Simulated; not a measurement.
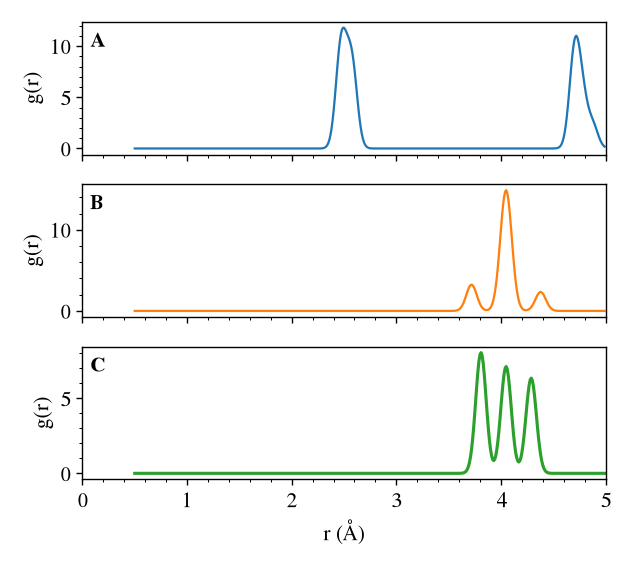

Calculated partial radial distribution functions of Al7As8 (periodic cell with a defect put in), each distance broadened by a Gaussian of σ = 0.05 Å. It is based on coordinates from a relaxation in a fixed cell with DFT PBE, scalar-relativistic, plane waves, PAW.

```
CELL_PARAMETERS angstrom
11.45523 0.00000 0.00000
0.00000 11.45523 0.00000
0.00000 0.00000 11.45523
ATOMIC_POSITIONS crystal
Al 0.50000 0.50000 0.73495
Al 0.00000 0.76505 0.50000
Al 0.26505 0.50000 0.50000
Al 0.73495 0.50000 0.50000
Al 0.50000 0.73495 0.50000
Al 0.50000 0.50000 0.26505
Al 0.25000 0.75000 0.25000
As 0.63531 0.63531 0.36469
As 0.37632 0.87632 0.37632
As 0.87632 0.62368 0.62368
As 0.62368 0.87632 0.62368
As 0.13531 0.86469 0.63531
As 0.36469 0.63531 0.63531
As 0.36469 0.86469 0.86469
As 0.62368 0.62368 0.87632
Al 0.50000 0.00000 0.23495
Al 0.00000 0.26505 0.00000
Al 0.26505 0.00000 0.00000
Al 0.73495 0.00000 0.00000
Al 0.50000 0.23495 0.00000
Al 0.50000 0.00000 0.76505
Al 0.25000 0.25000 0.75000
As 0.63531 0.13531 0.86469
As 0.37632 0.37632 0.87632
As 0.87632 0.12368 0.12368
As 0.62368 0.37632 0.12368
As 0.13531 0.36469 0.13531
As 0.36469 0.13531 0.13531
As 0.36469 0.36469 0.36469
As 0.62368 0.12368 0.37632
Al 0.00000 0.50000 0.23495
Al 0.50000 0.76505 0.00000
Al 0.76505 0.50000 0.00000
Al 0.23495 0.50000 0.00000
Al 0.00000 0.73495 0.00000
Al 0.00000 0.50000 0.76505
Al 0.75000 0.75000 0.75000
As 0.13531 0.63531 0.86469
As 0.87632 0.87632 0.87632
As 0.37632 0.62368 0.12368
As 0.12368 0.87632 0.12368
As 0.63531 0.86469 0.13531
As 0.86469 0.63531 0.13531
As 0.86469 0.86469 0.36469
As 0.12368 0.62368 0.37632
Al 0.00000 0.00000 0.73495
Al 0.50000 0.26505 0.50000
Al 0.76505 0.00000 0.50000
Al 0.23495 0.00000 0.50000
Al 0.00000 0.23495 0.50000
Al 0.00000 0.00000 0.26505
Al 0.75000 0.25000 0.25000
As 0.13531 0.13531 0.36469
As 0.87632 0.37632 0.37632
As 0.37632 0.12368 0.62368
As 0.12368 0.37632 0.62368
As 0.63531 0.36469 0.63531
As 0.86469 0.13531 0.63531
As 0.86469 0.36469 0.86469
As 0.12368 0.12368 0.87632
```

### The panels are unlabelled. Name the pair for each.

panel A is Al–As (first distance 2.47 Å); panel B is As–As (first distance 3.72 Å); panel C is Al–Al (first distance 3.81 Å).

### Tabulate the first and second shells, merging distances less than 0.12 Å apart and averaging over sites.

```
 pair  first shell (Å)  neighbours in it  second shell (Å)  neighbours in the second
Al–As        2.47–2.58       4 As per Al         4.70–4.88                        12
As–As             3.72     1.5 As per As         4.01–4.09                         9
Al–Al             3.81    3.43 Al per Al              4.05                      3.43
```

The PBE relaxation behind this (15 atoms in its input) needed 17 s on 4 threads (processor not recorded). Launch command: `dft run input.yaml --threads 4 --pin off --max-ram 9216MiB --backend cpu --events-out ev --progress --plain --runs-dir out`. The program was a development build.
